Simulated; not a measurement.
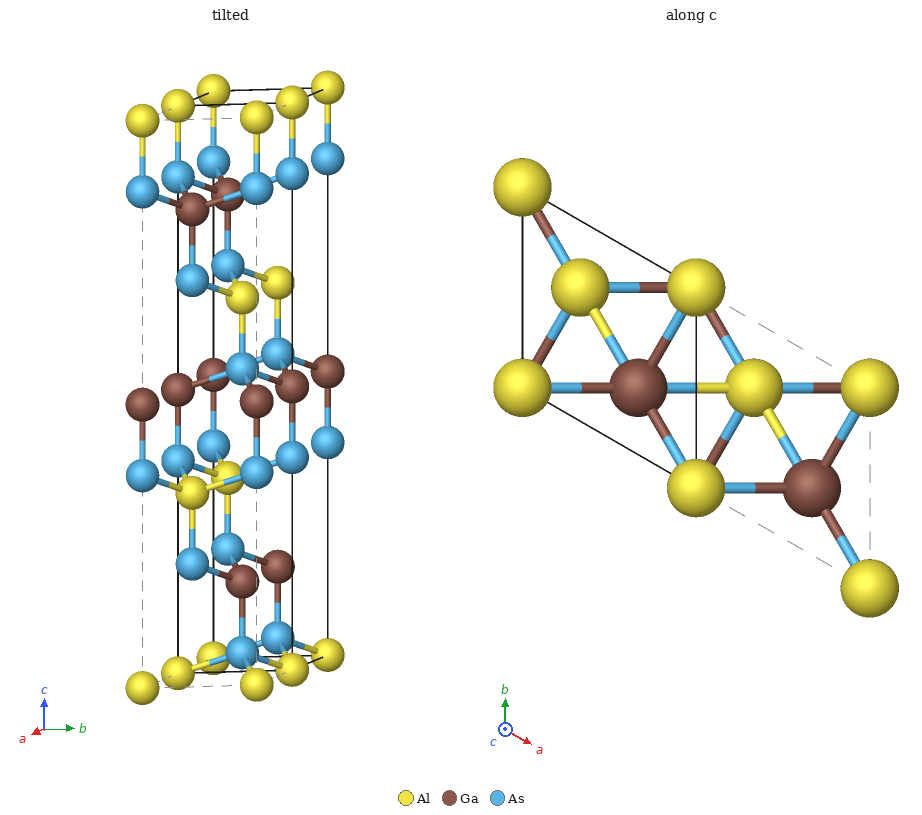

This ball-and-stick model is shown slightly off an axis and along the c axis. The solid frame is a single conventional unit cell within a 2×1×1 block. Cell: a = 3.691 Å, b = 3.691 Å, c = 18.079 Å, α = 90.00°, β = 90.00°, γ = 120.00°.

- The solid is AlGaAs$_{2}$.
- Symmetry: R3m (No. 160), rhombohedral (trigonal R) lattice.
- With Z = 3, the cell contains 3 Al, 3 Ga, 6 As.
- Each Al atom is coordinated by four As in a tetrahedral arrangement at about 2.3 Å. Ga bonds to four As in a tetrahedral arrangement at about 2.3 Å. As takes two kinds of site: 3a with three Ga and one Al in a tetrahedral arrangement (about 2.3 Å to Ga, 2.3 Å to Al); 3a with three Al and one Ga in a tetrahedral arrangement (about 2.3 Å to Al, 2.3 Å to Ga).
- The bonds build a three-dimensional framework.

Starting structure: a structure listed in the Materials Project. The cell was then strained or its atoms displaced on purpose. It went into a calculation with the program.

At this level of theory the run's own cell isn't at rest (compressed, at 32 GPa), so its distances can differ from those at equilibrium, the more so the softer the solid.

The r2SCAN single point behind this (4 atoms in its input) needed 33 s of wall time on 2 threads of Arm Neoverse V2, with a peak memory of 0.71 GiB. Launch command: `dft run input.yaml --threads 2 --pin off --max-ram 5120MiB --backend cpu --events-out ev --progress --plain --runs-dir out`. The host was shared with other jobs. The program was a development build.
